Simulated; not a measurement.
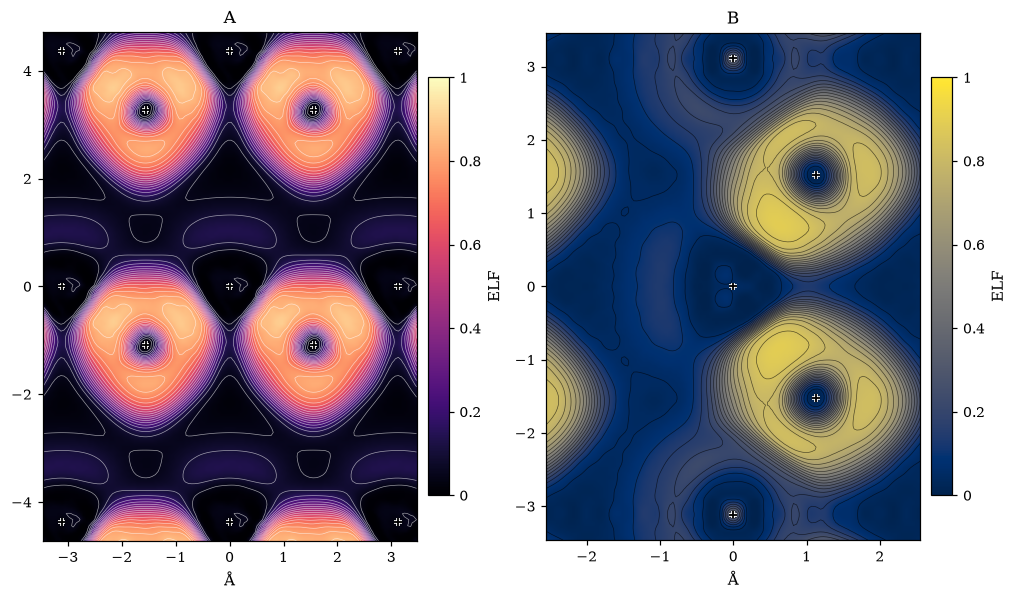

The electron localisation function of 2 systems, each on a plane through atoms (crosses mark nuclei in the plane).

Method: DFT r2SCAN, scalar-relativistic, plane waves, PAW.

System 1: AlN, the (100) plane of the conventional cell. Space group Imm2; a structure from a database of computed crystals, not necessarily the ambient phase; changed on purpose from its base cell (strain +0.0187 x Voigt [0, 0, 0, 0, 1, 0], atoms carried along).

```xyz
4
Lattice="2.1636 0.0000 -2.1636 -2.2044 0.0000 -2.2044 0.0000 4.3680 0.0000" Properties=species:S:1:pos:R:3 pbc="T T T"
Al   -0.0204    2.1840   -2.1840
Al    0.0000    0.0000    0.0000
N     1.0818    1.0920   -1.0818
N    -1.1022    3.2760   -1.1022
```

System 2: Al3GaN4, the (11̄0) plane of the conventional cell. Space group P-43m; a cell that goes back to a database of computed crystals (as listed there, or changed since), not necessarily the ambient phase.

```xyz
8
Lattice="4.4014 0.0000 0.0000 0.0000 4.4014 0.0000 0.0000 0.0000 4.4014" Properties=species:S:1:pos:R:3 pbc="T T T"
Al    2.2007    2.2007    0.0000
Al    2.2007    0.0000    2.2007
Al    0.0000    2.2007    2.2007
Ga    0.0000    0.0000    0.0000
N     3.2754    3.2754    1.1261
N     3.2754    1.1261    3.2754
N     1.1261    3.2754    3.2754
N     1.1261    1.1261    1.1261
```

**Match each panel to its system.**

Panel A is system 1, AlN: the plane holds Al and N. Al–N (1.90 Å): the ELF peaks at about 0.90 between the atoms (a polar covalent bond). Panel B is system 2, Al3GaN4: the plane holds Al, Ga and N. Al–N (1.89 Å): the ELF peaks at about 0.90 between the atoms (a polar covalent bond).

Cost: of two timed runs behind this (r2SCAN single point; inputs of 2 to 8 atoms), the shorter took 17 s of wall time and the longer 19 s, on 1 to 2 threads of Intel Xeon at 2.5 GHz (Skylake/Cascade Lake). Launch command of the longer: `dft run input.yaml --threads 1 --pin off --max-ram 2560MiB --backend cpu --events-out ev --progress --plain --runs-dir out`. The hosts were shared with other jobs. The program was a development build.
